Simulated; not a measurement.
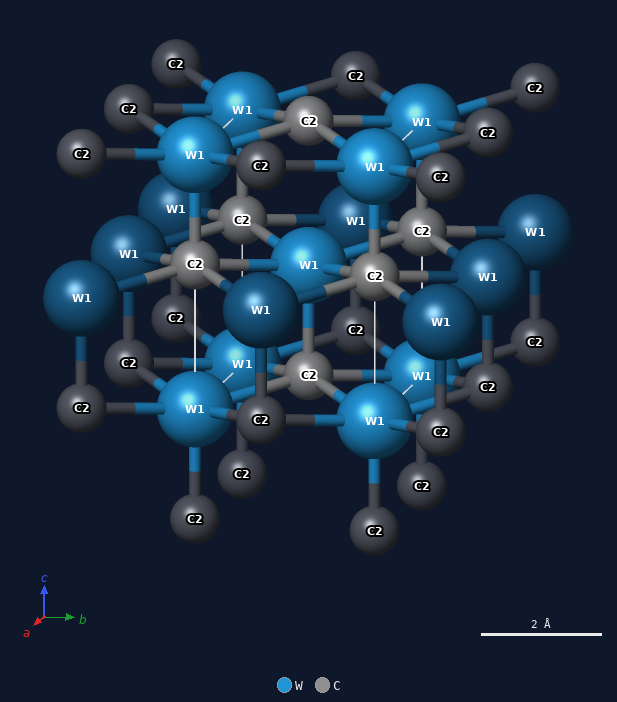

Fig. 1: The structure as given in the input (ball-and-stick view of the cell 2 times as large as that of the calculation, set on its symmetry axes, seen slightly off an axis; neighbours outside the cell are drawn fainter; atoms are numbered from 1 in the order of the input). An atom can appear more than once, as a periodic image.

**Single-point calculation, with input and output: WC**

WC (2 atoms in the cell), computed with DFT PBEsol, scalar-relativistic, plane waves, PAW, no spin polarisation.

The structure derives from a Materials Project entry. It belongs to a series of runs on one base structure; here: atom 2 (C) moved by (+0.000, -0.300) A along [1 1 0] and z. Figures and captions count atoms from 1; the log counts them from 0 in places.

The input:
```yaml
crystal:
  lattice:
    - [0.0, 2.192684, 2.192684]
    - [2.192684, 0.0, 2.192684]
    - [2.192684, 2.192684, 0.0]
  atoms:
    - { symbol: W, position: [0.0, 0.0, 0.0] }
    - { symbol: C, position: [0.4315906898, 0.4315906898, 0.5684093102] }
basis:
  ecutwfc: 420
kpoints:
  mp_grid: { grid: [18, 18, 18] }
hamiltonian:
  xc: pbesol
scf:
  occupations: { method: gaussian, width: 0.15 }
output:
  forces: true
  stress: true
  eigenvalues: true
  write_density: true
  write_potential: true
  elf: true
  volumetric_format: npy
```

Machine: 1 thread of AMD EPYC (Zen 5), 32 GiB of memory available, shared host.

Run as:
```bash
dft run input.yaml --threads 1 --pin off --max-ram 2560MiB --backend cpu --events-out ev --progress --plain --runs-dir out
```

What the program printed:
```
Engine: dft, x86_64-unknown-linux-gnu
Pseudopotentials: kind: paw
Pseudopotential: W, paw, valence charge 14, recommended cutoff 420 eV (normal), W.paw
Pseudopotential: C, paw, valence charge 4, recommended cutoff 420 eV (normal), C.paw
Functional definition: PBEsol
  exchange = pbesol_x
  correlation = pbesol_c
Crystal: 2 atoms, lattice volume = 21.084 Å³
Basis set: ecut = 420 eV, 411 PW (Γ), exchange–correlation on 48×48×48 points (8 copies of the dense FFT grid, shifted against one another)
Bands: 13, of which v1, the nominal top of the filled ones, is band 9 counted from 1 (8 counted from 0)
Symmetry: 8 space group operations
Space group: I4mm (ITA 107), of the structure as read, at distance tolerance 2.8e-5 Å
k-points: 480 of 5832 (time reversal used)
Non-local potential: W, projectors of the file, l = 0: 3, l = 1: 2, l = 2: 2, l = 3: 1
Non-local potential: C, projectors of the file, l = 0: 2, l = 1: 2, l = 2: 1
PAW form: soft (Blöchl's): semilocal exchange-correlation on the pseudo side does not see the compensation charge
PAW frozen core: W, regenerated for the run's functional, and the local potential with it (the file was generated under x = pbe(κ = 0.804, μ = 0.2195149727645171), c = pbe(β = 0.06672455060314922))
PAW frozen core: C, regenerated for the run's functional, and the local potential with it (the file was generated under x = pbe(κ = 0.804, μ = 0.2195149727645171), c = pbe(β = 0.06672455060314922))
PAW one-centre angular grid: W, 590 points (default); XC on 64 Gauss nodes
PAW one-centre angular grid: C, 110 points (default); XC on 64 Gauss nodes
Initial density: superposition of atomic densities (neutral atoms: chi_scale 0, normalization atom), corrected by the library's trained network
Initial wavefunctions: pseudopotential atomic-orbital guess
Functional: x = pbesol(κ = 0.804, μ = 0.12345679012345678), c = pbesol(β = 0.046)
SCF iter   1: F=—  HF=-10502.436750 eV  |F-HF|=—  |Δ(HF+E_count)|=         —  Δρ=9.80e-3  dr2=1.79e-2  ethr=1.77e-3  ⟨swp⟩=5.1  Hψ=30200  notcnv=0
preconditioner: auto → none  [metal: Δε(μ)=0.005 eV  Ē_g=9.857 eV  σ=0.150 eV  W_gap=0.02  n_scr=8 (ndim 8)  ℏωp=25.6 eV  f_vac=0.000  D(μ)=0.84/eV (n_scr^D=8)  sad-step TF]
SCF iter   2: F=—  HF=-10502.434766 eV  |F-HF|=—  |Δ(HF+E_count)|=   1.98e-3  Δρ=6.11e-3  dr2=7.65e-3  ethr=9.97e-5  ⟨swp⟩=1.0  Hψ=10080  notcnv=0
SCF iter   3: F=—  HF=-10502.433125 eV  |F-HF|=—  |Δ(HF+E_count)|=   1.64e-3  Δρ=5.83e-4  dr2=4.93e-5  ethr=4.25e-5  ⟨swp⟩=2.1  Hψ=8099  notcnv=0
SCF iter   4: F=—  HF=-10502.433103 eV  |F-HF|=—  |Δ(HF+E_count)|=   2.13e-5  Δρ=1.39e-4  dr2=2.37e-6  ethr=2.74e-7  ⟨swp⟩=2.0  Hψ=10081  notcnv=0
SCF iter   5: F=—  HF=-10502.433103 eV  |F-HF|=—  |Δ(HF+E_count)|=   3.24e-7  Δρ=3.20e-5  dr2=1.21e-7  ethr=1.32e-8  ⟨swp⟩=2.4  Hψ=9327  notcnv=0
SCF iter   6: F=-10502.433103 eV  HF=-10502.433103 eV  |F-HF|=2.15e-9  |Δ(HF+E_count)|=   1.70e-8  Δρ=5.78e-6  dr2=4.03e-9  ethr=5.56e-10  ⟨swp⟩=9.0  Hψ=40812  notcnv=0
SCF 1 converged in 6 iterations: F = -10502.433103 eV  dr2 = 4.03e-9
  greatest PAW one-centre occupation: 1.000 electrons in one spin orbital (limit 2), on the W atom at site 0 (counted from 0), in its partial waves of l = 0
SCF converged after 6 iterations
Free energy (F): -10502.433103 eV
Harris-Foulkes:  -10502.433103 eV  (|F-HF|=2.15e-9)
Internal energy: -10502.423683 eV  (E = F + TS)
E sigma→0 (E₀):  -10502.428393 eV
Entropy (-TS):   -0.009420 eV (-4.710 meV/atom)
Fermi energy:    21.410249 eV
--- Per-component energies (eV) ---
  E_band       = -64.259914
  E_kinetic    = 543.526181
  E_local      = -679.852362  (includes V_loc(G=0)·N_el)
  E_nonlocal   = 30.008012
  E_hartree    = 237.908998
  E_xc         = -314.312797
  E_vxc        = -299.773213  (∫ρ·V_xc dr)
  E_paw        = -8531.408877  (= ΣΔE_a)
  E_vpaw       = -133.985213  (= ΣTr[D̂ρ^β])
  E_aug_tail   = -0.000059  (compensation charges beyond the density's cutoff)
  E_ewald      = -1788.535671
  E_core_change = 0.242893  (= ΣΔE_core)
  E_smearing   = -0.009420  (= −TS)
  E_closure    = 0.000000  (closes the sum)
  Σ components = -10502.433103   (vs F -10502.433103, Δ=0.00e0)
--- Forces (eV/Å), atoms counted from 1 ---
  atom   1  W     -0.00000000     0.00000000    -3.27996589
  atom   2  C      0.00000000     0.00000000     3.27993514
  max |Σ_I F_I| component: 3.08e-5 eV/Å
--- Stress (GPa, compression-positive) ---
      -10.765705       0.000000       0.000000
        0.000000     -10.765705       0.000000
        0.000000       0.000000      37.446176
  P = ⅓ Tr σ = 5.3049 GPa (53.049 kbar)
--- Band table (eV; the first three rows and the last of 480) ---
  k-point 0: bands = ["-53.6027", "-17.7619", "-17.6354", "-17.6354", "5.8858", "17.4789", "17.4789", "17.9107", "18.9402", "20.7287", "22.2605", "22.2605", "24.1205"]
  k-point 1: bands = ["-53.6015", "-17.7705", "-17.6480", "-17.6376", "5.9728", "17.1586", "17.4410", "18.0341", "18.9526", "20.4082", "22.0562", "22.7836", "24.4755"]
  k-point 2: bands = ["-53.5982", "-17.8015", "-17.6776", "-17.6438", "6.2285", "16.5699", "17.2814", "17.9825", "19.0633", "20.0403", "21.7605", "23.7962", "25.2570"]
  k-point 479: bands = ["-53.5515", "-18.3196", "-17.8541", "-17.8541", "8.2143", "15.8434", "16.2942", "19.1097", "19.1097", "22.6129", "23.8219", "23.8219", "25.0725"]
```

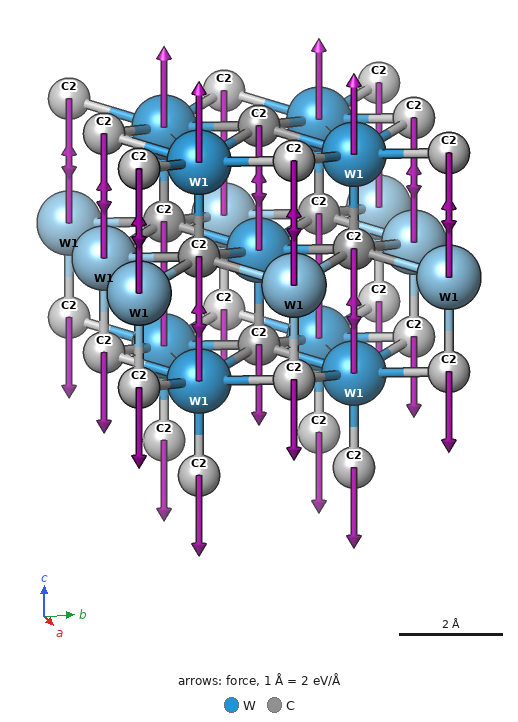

Fig. 2: Forces on the atoms as pink arrows (ball-and-stick view of the cell 2 times as large as that of the calculation, set on its symmetry axes, seen slightly off an axis; neighbours outside the cell are drawn fainter; atoms are numbered from 1 in the order of the input). The largest act on W1 (3.28 eV/Å); C2 (3.28 eV/Å). The geometry is not a stationary point of this energy.

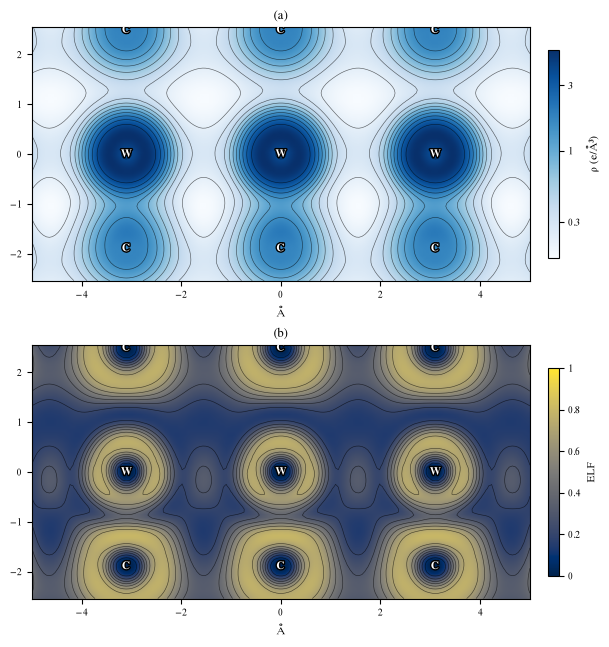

Fig. 3: (a) valence charge density (pseudo); (b) electron localisation function on the (100) plane of the conventional cell. Atoms in the plane: W and C. W–C (1.89 Å): ρ at the midpoint is about 1.3 e/Å³; the ELF is about 0.40 at the midpoint. Away from the nuclei the density in this plane falls to 0.16 e/Å³ at its lowest. The strong features right at W lie inside the PAW spheres (semicore, d or f shells) and say nothing about bonding. The plotted fields are those of the smooth pseudo-waves, so they aren't physical inside the PAW spheres.

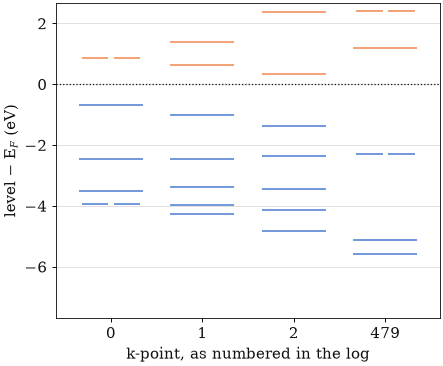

Fig. 4: Kohn–Sham levels near the Fermi level (dotted) at the few k-points that the log prints; levels within 0.02 eV of each other stand side by side. The system is metallic on the full mesh.

Results in brief:

```csv
quantity,value
outcome,converged
space group (tolerance 0.01 Å),I4mm (107)
electrons treated,18
free energy,−10502.4331 eV
Fermi energy,21.410 eV
gap on the k-point mesh,none (metallic)
pressure,5.30 GPa
largest force (length of the vector),3.280 eV/Å
wall time,6.7 s
peak memory,0.49 GiB
```

Remarks:

Spin–orbit coupling is left out, which matters for W.
